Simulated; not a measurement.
A series of calculations on Rh

### Vibrations

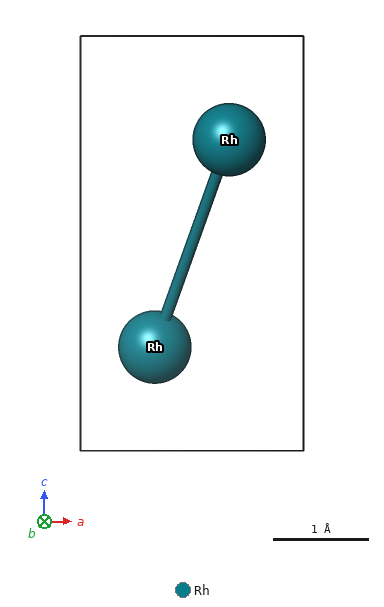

Normal modes of crystalline Rh at 0.98 times its rest volume, space group P6₃/mmc (No. 194), at the zone centre. Style: ball-and-stick. Shown: the cell of the calculation, along the b axis.

Theory: DFT PBE, scalar-relativistic, plane waves, PAW. (plane-wave cutoff 420 eV; k-point mesh 18 × 18 × 10; occupations fermi dirac; smearing width 0.15 eV; no spin polarisation)

The frequencies depend somewhat on the k-mesh and the smearing.

Question: Which optical modes does it have, at what frequencies, and is it stable there?

Answer: The calculation's cell holds 2 atoms, so there are 3 optical modes, in 2 levels. The optical modes span E₂g + B₁g. No level is unstable.

| level | symmetry | frequency (cm⁻¹) | activity |
| --- | --- | --- | --- |
| 1 | E₂g | 147 | Raman-active |
| 2 | B₁g | 246 | silent |

The displacement patterns (one member of each degenerate set):

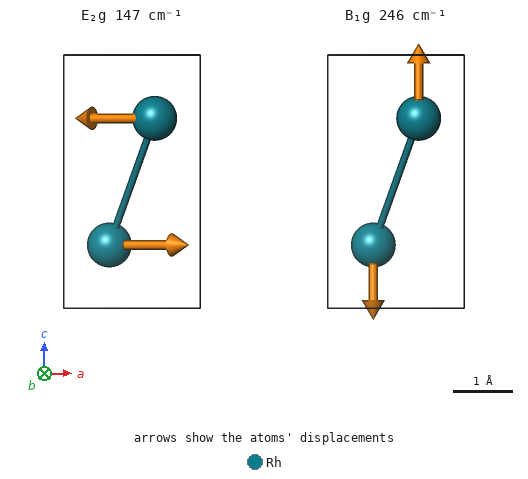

### One mode

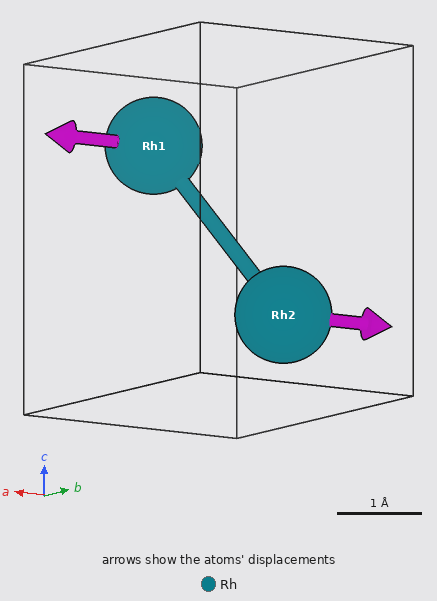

One vibrational mode of solid Rh at the zone centre. Displacements are drawn as purple arrows; their common scale and sign are arbitrary. A ball-and-stick model of the cell of the calculation, seen from a free direction.

Theory: DFT PBE, scalar-relativistic, plane waves, PAW.

The input:
```yaml
crystal:
  lattice:
    - [2.7285108022, 0.0, 0.0]
    - [-1.3642554011, 2.3629596692, 0.0]
    - [0.0, 0.0, 4.3928611498]
  atoms:
    - { symbol: Rh, position: [0.6666666667, 0.3333333333, 0.75] }
    - { symbol: Rh, position: [0.3333333333, 0.6666666667, 0.25] }
basis:
  ecutwfc: 420
kpoints:
  mp_grid: { grid: [18, 18, 10] }
hamiltonian:
  xc: pbe
scf:
  occupations: { method: fermi_dirac, width: 0.15 }
output:
  eigenvalues: true
phonons:
  method: dfpt
  eigenvectors: true
```

Launched with:
```bash
dft run input.yaml --threads 1 --pin off --max-ram 3072MiB --backend cpu --events-out ev --progress --plain --runs-dir out
```

The frequencies depend somewhat on the k-mesh and the smearing.

Describe the mode and give its frequency.

Answer. This is the E₂g mode (doubly degenerate; one member of the set is drawn) at 4.27 THz, the lowest optical level, Raman-active by symmetry. All motion is along a; atoms of one kind move against one another, with no net shift of their sublattice.

### One mode

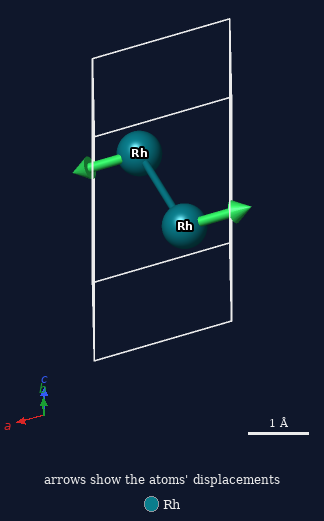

One vibrational mode of solid Rh relaxed at 8 GPa at the zone centre. Displacements are drawn as green arrows; their common scale and sign are arbitrary. A ball-and-stick model of the cell of the calculation, seen from a free direction.

Method: DFT PBE, scalar-relativistic, plane waves, PAW. (plane-wave cutoff 420 eV; k-point mesh 18 × 18 × 10; occupations fermi dirac; smearing width 0.15 eV; target pressure 8 GPa; no spin polarisation)

The frequencies depend somewhat on the k-mesh and the smearing.

> Describe the mode and give its frequency.

This is the E₂g mode (doubly degenerate; one member of the set is drawn) at 150 cm⁻¹, the lowest optical level, Raman-active by symmetry. All motion is along a; atoms of one kind move against one another, with no net shift of their sublattice.

### Softest mode

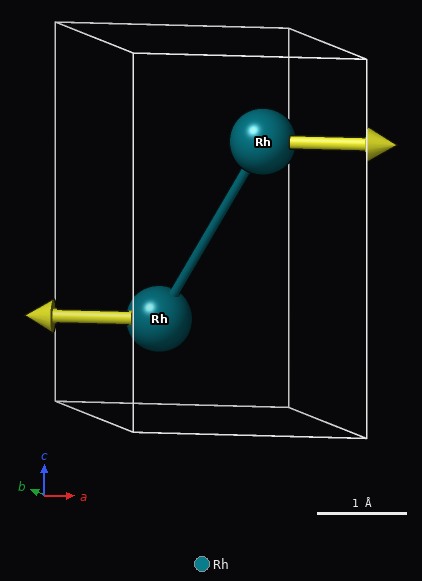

The lowest optical mode of a crystal of Rh relaxed at 15 GPa, space group P6₃/mmc (No. 194), at the zone centre. The yellow arrows are the displacements of the atoms (eigenvector over the root of the mass), of arbitrary overall length and sign. A ball-and-stick model of the cell of the calculation, seen slightly off an axis.

Level of theory: DFT PBE, scalar-relativistic, plane waves, PAW.

Input
```yaml
crystal:
  lattice:
    - [2.6793855526, 0.0, 0.0]
    - [-1.3396927763, 2.3204159551, 0.0]
    - [0.0, 0.0, 4.3216152521]
  atoms:
    - { symbol: Rh, position: [0.6666666667, 0.3333333333, 0.75] }
    - { symbol: Rh, position: [0.3333333333, 0.6666666667, 0.25] }
basis:
  ecutwfc: 420
kpoints:
  mp_grid: { grid: [18, 18, 10] }
hamiltonian:
  xc: pbe
scf:
  occupations: { method: fermi_dirac, width: 0.15 }
output:
  eigenvalues: true
phonons:
  method: dfpt
  eigenvectors: true
```

Run as
```bash
dft run input.yaml --threads 1 --pin off --max-ram 3072MiB --backend cpu --events-out ev --progress --plain --runs-dir out
```

The frequencies depend somewhat on the k-mesh and the smearing.

Is this crystal at a minimum with respect to the drawn distortion?

Answer. Yes: this softest mode has a real frequency, and so have all others here. That speaks for this wave vector alone: the rest of the zone isn't judged here. This is the E₂g mode (doubly degenerate; one member of the set is drawn) at 156 cm⁻¹, the lowest optical level, Raman-active by symmetry. All motion is along a; atoms of one kind move against one another, with no net shift of their sublattice.

### Softest mode

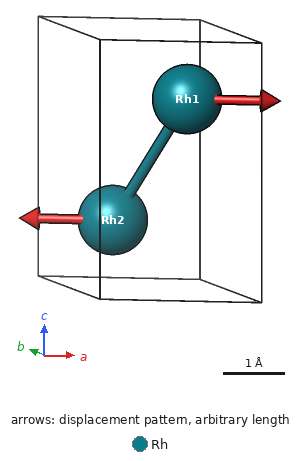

The lowest optical mode of crystalline Rh relaxed at 3 GPa, space group P6₃/mmc (No. 194), at the zone centre. Displacements are drawn as red arrows; their common scale and sign are arbitrary. The picture is a ball-and-stick view of the cell of the calculation, seen slightly off an axis.

All numbers below come from DFT PBE, scalar-relativistic, plane waves, PAW. Set-up: plane-wave cutoff 420 eV; k-point mesh 18 × 18 × 10; occupations fermi dirac; smearing width 0.15 eV; target pressure 3 GPa; no spin polarisation.

The frequencies depend somewhat on the k-mesh and the smearing.

Q: Is the structure stable against all modes at this point?

A: Yes: this softest mode has a real frequency, and so have all others here. That speaks for this wave vector alone: the rest of the zone isn't judged here. This is the E₂g mode (doubly degenerate; one member of the set is drawn) at 145 cm⁻¹, the lowest optical level, Raman-active by symmetry. All motion is along a; atoms of one kind move against one another, with no net shift of their sublattice.

Cost: 5 timed runs behind this (PBE phonon) needed 38 to 41 s of wall time each (median 39 s), on one thread of AMD EPYC 9R45 (Zen 5). The hosts were shared with other jobs. The program was a development build.
